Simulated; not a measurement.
Start from this file.

```yaml
crystal:
  lattice:
    - [5.15439, 0.00000, 0.00000]
    - [0.00000, 3.37576, 0.00000]
    - [0.00000, 0.00000, 5.61839]
  atoms:
    - { symbol: Si, position: [0.82126, 0.75000, 0.58411] }
    - { symbol: Si, position: [0.17874, 0.25000, 0.41589] }
    - { symbol: Si, position: [0.32126, 0.75000, 0.91589] }
    - { symbol: Si, position: [0.67874, 0.25000, 0.08411] }
    - { symbol: Ni, position: [0.50830, 0.25000, 0.68842] }
    - { symbol: Ni, position: [0.49170, 0.75000, 0.31158] }
    - { symbol: Ni, position: [0.00830, 0.25000, 0.81158] }
    - { symbol: Ni, position: [0.99170, 0.75000, 0.18842] }
```

Q: What does this file describe?

A: The formula is SiNi. The structure has Pnma (No. 62) symmetry and a primitive orthorhombic lattice. One cell contains 4 Si, 4 Ni, 8 atoms in all. The coordination shell of Si holds six Ni at 2.29 to 2.41 Å. The neighbours of Ni are six Si at 2.29 to 2.41 Å. Some metal-metal contacts may not be counted. The bonds build a three-dimensional framework.

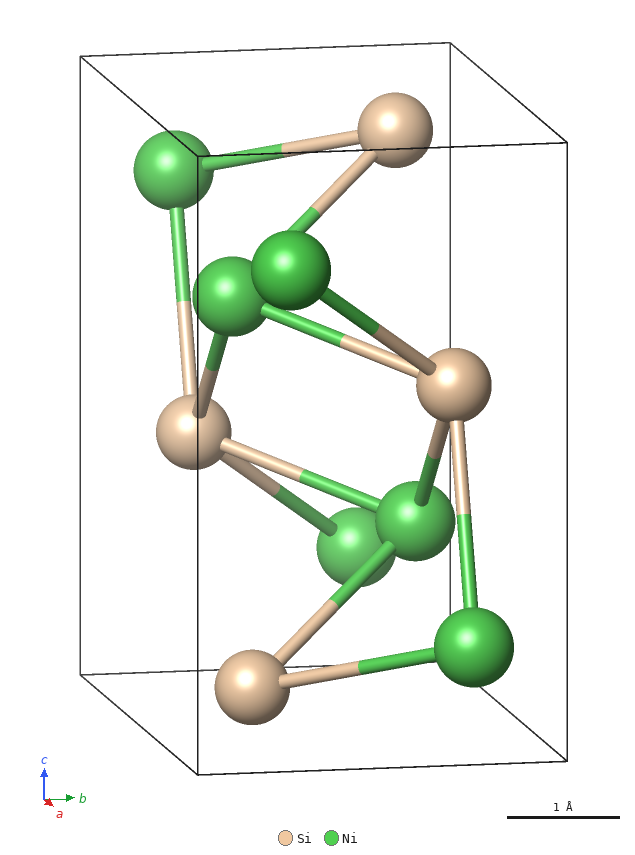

Structure drawing (ball-and-stick), viewed slightly off an axis. Thin lines show the conventional unit cell, with boundary atoms drawn in all their periodic places. Colours: silicon light orange, nickel green.

The cell started as a structure based on an entry of the Materials Project. The geometry was optimised with DFT PBE, scalar-relativistic, plane waves, PAW.

A run of the PBE cell relaxation behind this (8 atoms in its input) took 64 s of wall time on 4 threads of Arm Neoverse V2, with a peak memory of 0.76 GiB. The command was `dft run input.yaml --threads 4 --pin off --max-ram 8192MiB --backend cpu --events-out ev --progress --plain --runs-dir out`. The host was shared, so the time is rough. The program was a development build.
